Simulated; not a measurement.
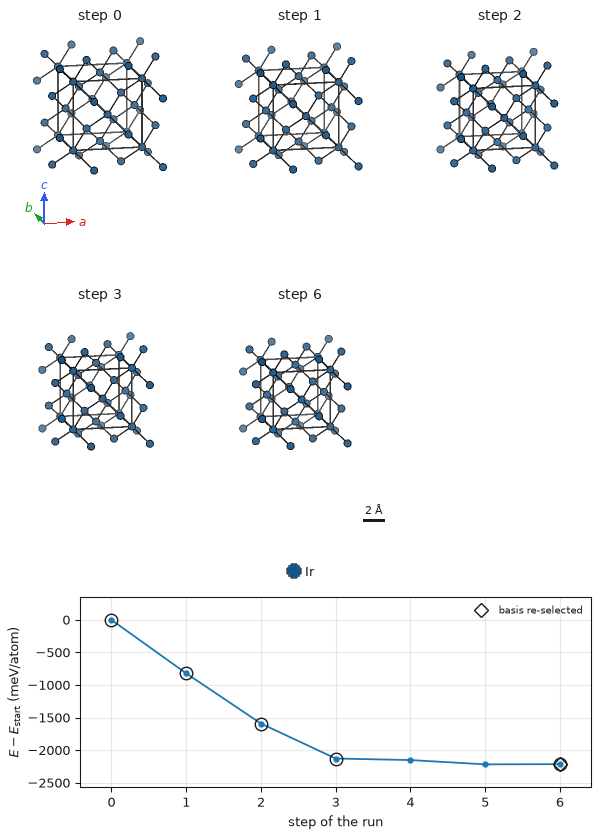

Frames of a relaxation of crystalline Ir (a generated structure, set up in Fd-3m) (coarse preliminary run), marked on the history of the run. The picture is a ball-and-stick view of the conventional cell (4 times the calculation's cell), seen slightly off an axis. Lengths and directions refer to the drawn axes.

Case: Sn → Ir on all its sites, cell and atoms relaxed.

All numbers below come from an electronic-structure code, DFT PBE, scalar-relativistic, plane waves, PAW.

Input
```yaml
crystal:
  lattice:
    - [0.0, 3.361545557, 3.361545557]
    - [3.361545557, 0.0, 3.361545557]
    - [3.361545557, 3.361545557, 0.0]
  atoms:
    - { symbol: Ir, position: [0.0, 0.0, 0.0] }
    - { symbol: Ir, position: [0.25, 0.25, 0.25] }
basis:
  ecutwfc: 420
kpoints:
  mp_grid: { grid: [6, 6, 6] }
hamiltonian:
  xc: pbe
scf:
  occupations: { method: gaussian, width: 0.1 }
output:
  forces: true
  stress: true
  eigenvalues: true
relax:
  adjacent_minimum: "off"
  f_tol: 0.05
  max_steps: 60
  cell: { stress_tol: 0.5 }
```

Launched with:
```bash
dft run input.yaml --threads 1 --pin off --max-ram 2560MiB --backend cpu --events-out ev --progress --plain --runs-dir out
```

### Describe the path.

The energy falls by 2213 meV per atom in 5 accepted moves (6 points after the start). All forces vanish by symmetry, so only the cell relaxes. Pressure: −23.27 GPa at the start and 0.05 GPa at the end. At 1 point the geometry stayed and the basis and grid were re-selected for the new cell (energy shift of 3.2 meV per atom at most each time). No atom moves by more than 0.005 Å relative to the cell. The drawn cell changes as follows: a = b = c 6.723 → 5.572 Å (−17.1 %); the volume changes by −43.1 %. Among the contacts that change: Ir1–Ir2 2.911 → 2.413 Å. The space group stays Fd-3m (No. 227). The run took 11 s on 1 thread of Arm Neoverse V1, on a shared host, peak memory 0.31 GiB. Energy changes below include the shifts from bases selected anew. From step 0 to 1: volume −13.9 %, energy −820 meV per atom. From step 1 to 2: volume −14.6 %, energy −770 meV per atom. From step 2 to 3: volume −15.3 %, energy −537 meV per atom. From step 3 to 6: volume −8.5 %, energy −86.3 meV per atom.
